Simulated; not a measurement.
System: LiGaO₂, space group R-3m (No. 166).

Starting cell:
```
CELL_PARAMETERS angstrom
1.45565 0.84042 4.82200
-1.45565 0.84042 4.82200
0.00000 -1.68084 4.82200
ATOMIC_POSITIONS crystal
Li 0.00000 0.00000 0.00000
Ga 0.50000 0.50000 0.50000
O 0.24170 0.24170 0.24170
O 0.75830 0.75830 0.75830
```

How it was computed, with an electronic-structure code: deformation of a crystal at fixed volume, lengths along the axis scaled against those across it, fractional coordinates fixed, by plane-wave density functional theory with PAW datasets, free energies less that of the undisturbed cell, pressure positive in compression; scalar-relativistic. Level: PBE, no spin polarisation.

- wave cutoff: 420 eV
- k mesh: 12×12×12
- occupations: Gaussian
- smearing width: 0.05 eV
- k shift: (0, 0, 0) (mesh steps)
- start: as given
- path: axial
- axis direction: (0, 0, 1) (Cartesian unit vector)

Predict the energy change, pressure and gap on the k mesh against relative axial ratio. The relative axial ratio takes the values 0.80, 0.85, 0.92, 0.96, 1.00, 1.05, 1.10, 1.20, 1.30.

The energy change is 167 meV/atom at relative axial ratio 0.80 and 387 meV/atom at 1.30; the lowest computed point is at relative axial ratio 1.00 (0 meV/atom). The pressure rises from 1.2 GPa at relative axial ratio 0.80 to 13.1 GPa at 1.30. The gap on the k mesh stays open and runs from 2.526 eV at relative axial ratio 0.80 to 2.592 eV at 1.30, with its largest value, 4.105 eV, at 1.00.

```
axial ratio relative to the start  energy change (meV/atom)  pressure (GPa)  gap on the k mesh (eV)
                             0.80                       167             1.2                   2.526
                             0.85                        93             2.4                   3.015
                             0.92                        24             4.2                   3.639
                             0.96                         5             5.1                   3.895
                             1.00                         0             6.1                   4.105
                             1.05                        14             7.2                   4.097
                             1.10                        49             8.4                   3.964
                             1.20                       181            10.7                   3.428
                             1.30                       387            13.1                   2.592
```

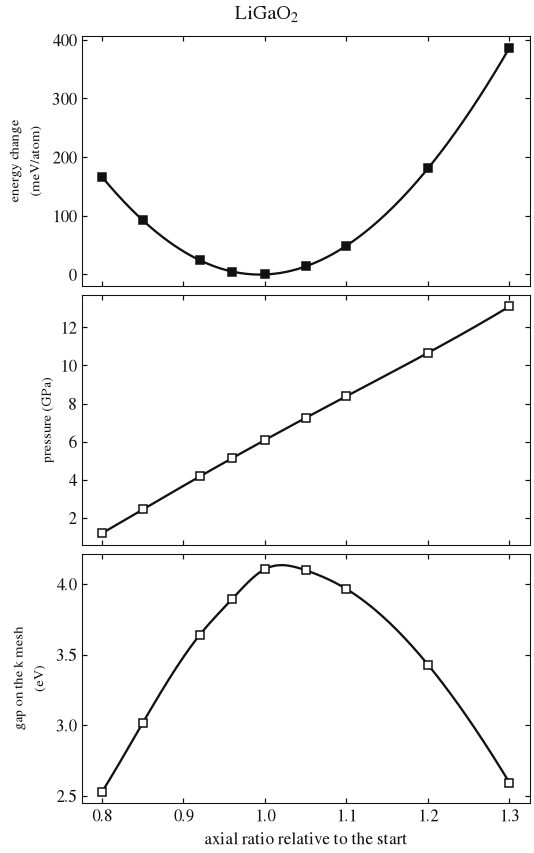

Limits of the calculation: reference crystal is not relaxed; the atomic fractions, and in a volume scan the shape, are frozen while scaling, which makes layered, chain and framework solids too stiff.

Cost: 8 of the runs behind this (PBE single point; inputs of 4 atoms) needed 5.9 to 6.4 s of wall time each (median 6 s), on one thread (processor not recorded). The program was a development build.
